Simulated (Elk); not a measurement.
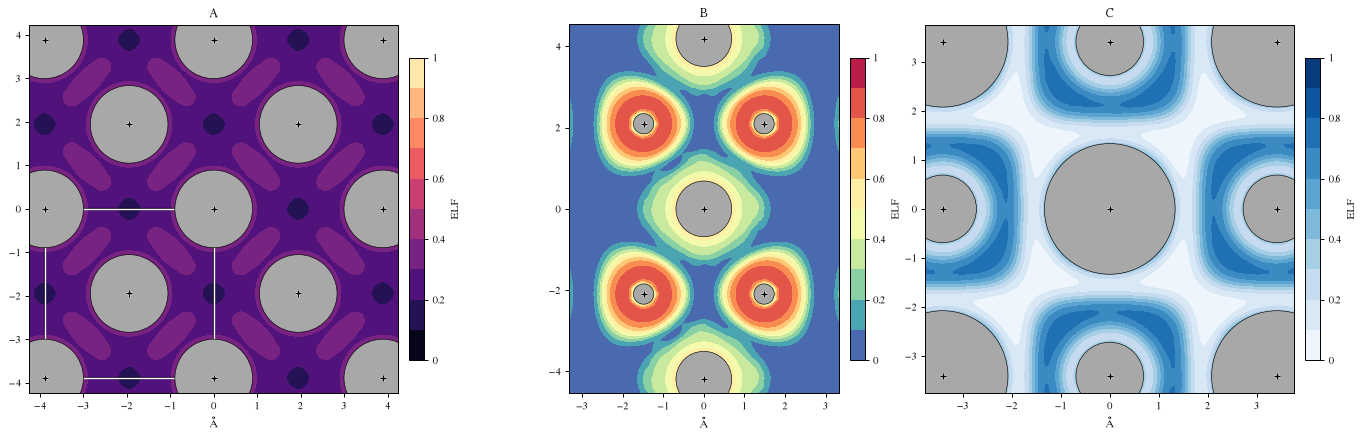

The ELF of 3 systems, each on a plane through atoms (crosses mark nuclei in the plane; grey discs cover the cores).

The calculation used Kohn-Sham DFT of a periodic cell, PBE, APW+lo converged in Elk.

System 1: PbF2, the (011) plane of the conventional cell. Space group Fm-3m.

System 2: BaTe, the (010) plane of the conventional cell. Space group Fm-3m.

System 3: Os, the (010) plane of the conventional cell. Space group Fm-3m.

```
Os
1.0
     3.89000    0.00000    0.00000
     0.00000    3.89000    0.00000
     0.00000    0.00000    3.89000
Os
4
Cartesian
  0.0000 0.0000 0.0000
  1.9450 1.9450 0.0000
  1.9450 0.0000 1.9450
  0.0000 1.9450 1.9450
```

Which map belongs to which system?

Panel A is system 3, Os: the plane holds Os. Os–Os (2.75 Å): the ELF is about 0.40 at the midpoint (no localised pair shows between them). Panel B is system 1, PbF2: the plane holds Pb and F. Pb–F (2.57 Å): the ELF is about 0.15 at the midpoint; no localised pair shows between them. Panel C is system 2, BaTe: the plane holds Ba and Te. Ba–Te (3.41 Å): the ELF peaks at about 0.70 in the valence shell of Te, 1.3 Å from its nucleus, and drops to about 0.15 between the two atoms: no localised pair shows between them.

Cost: 3 timed runs behind this (PBE single point) took 21 to 78 s of wall time each, on 4 threads of Arm Neoverse V1. Launch command: `OMP_NUM_THREADS=4 elk`. The hosts were shared with other jobs, which can slow a run.
